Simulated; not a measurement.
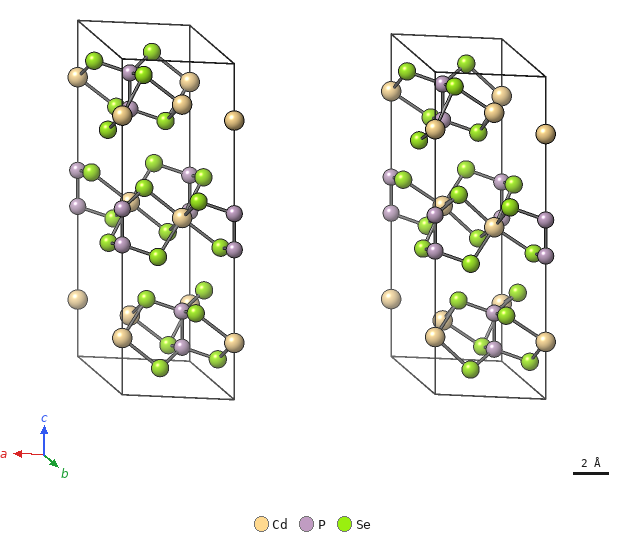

Two geometries of a crystal of CdPSe3 (set up in R-3), drawn at one scale. One is the start of a relaxation, the other its converged end. A ball-and-stick model of the conventional cell (3 times the calculation's cell), seen from a free direction. Lengths and directions refer to the drawn axes.

Theory: DFT PBEsol, scalar-relativistic, plane waves, PAW. (plane-wave cutoff 420 eV; k-point mesh 6 × 6 × 6; occupations gaussian; smearing width 0.02 eV; no spin polarisation; cell and atoms relaxed; force threshold 0.01 eV/Å; at most 80 steps)

Question: Which of the two is the end point?

Answer: The right one is the relaxed one. The largest moves relative to the cell, 0.18 Å, are those of Cd atoms. By element the largest moves are Cd 0.18 Å, Se 0.13 Å, P 0.04 Å. Cell: a = b 6.563 → 6.477 Å (−1.3 %), c 21.047 → 20.201 Å (−4.0 %). Volume −6.5 %. Among the contacts that change: Cd–Se 2.847 → 2.779 Å, P–Se 2.192 → 2.201 Å. Among the angles between lasting bonds that change: Se–Cd–Se 83.8° → 77.3°, Se–Cd–Se 176.1° → 169.6°, Se–Cd–Se 87.0° → 92.2°. The space group stays R-3 (No. 148). The energy falls by 6.6 meV per atom in 6 accepted moves (7 points after the start). The largest force component goes from 0.21 to 0.0065 eV/Å. Pressure: −0.92 GPa at the start and 0.00 GPa at the end. The SCF was repeated once at an unchanged geometry on a basis and grid sized afresh for the cell, which shifted the energy by 0.2 meV per atom at most. The run took 67 s on 2 threads of AMD EPYC 9R45 96-Core Processor (Zen 5) (shared host), peak memory 1.1 GiB.
